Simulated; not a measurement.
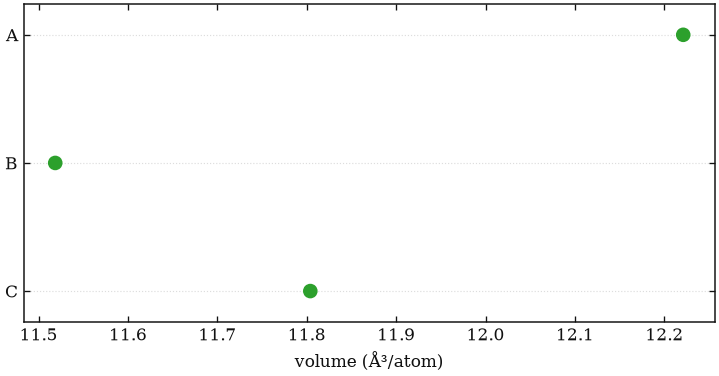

The picture above shows the volume by functional for SiNi, space group Pnma (No. 62). The labels are replaced by letters. In alphabetical order the cases are: LDA; PBE; PBE+D3(BJ).

Starting cell:
```cif
data_structure
_symmetry_space_group_name_H-M 'P 1'
_symmetry_Int_Tables_number 1
_cell_length_a 5.1731
_cell_length_b 3.3381
_cell_length_c 5.6049
_cell_angle_alpha 90.000
_cell_angle_beta 90.000
_cell_angle_gamma 90.000
_cell_volume 96.79
loop_
_atom_site_label
_atom_site_type_symbol
_atom_site_fract_x
_atom_site_fract_y
_atom_site_fract_z
_atom_site_occupancy
Si1 Si 0.32128 0.75000 0.08250 1
Si2 Si 0.17872 0.25000 0.58250 1
Si3 Si 0.82128 0.75000 0.41750 1
Si4 Si 0.67872 0.25000 0.91750 1
Ni1 Ni 0.00779 0.25000 0.18752 1
Ni2 Ni 0.49221 0.75000 0.68752 1
Ni3 Ni 0.50779 0.25000 0.31248 1
Ni4 Ni 0.99221 0.75000 0.81248 1
```

Method: volume and cell lengths of one structure relaxed by several density functionals; plane waves with PAW datasets, Γ-centred k mesh. All runs: no spin polarisation.

- occupations: Gaussian
- smearing width: 0.1 eV

The space group named is that of the starting cell.

### Which letter stands for which functional?

A: PBE (12.2 Å³/atom); B: LDA (11.5 Å³/atom); C: PBE+D3(BJ) (11.8 Å³/atom).

Limits of the calculation: no spin polarisation, a magnetic state may lie lower.

Wall time of the runs with 8 atoms in the input, where recorded: PBE cell relaxation, 2.1 min on 2 threads of Arm Neoverse V2; PBE+D3(BJ) cell relaxation, 3.2 min on 2 threads of Intel Xeon at 2.5 GHz (Skylake/Cascade Lake); LDA cell relaxation, 4.9 min on 2 threads of Intel Xeon at 2.5 GHz (Skylake/Cascade Lake). The times give a sense of scale, and aren't a controlled comparison. The hosts were shared with other jobs. The program was a development build.
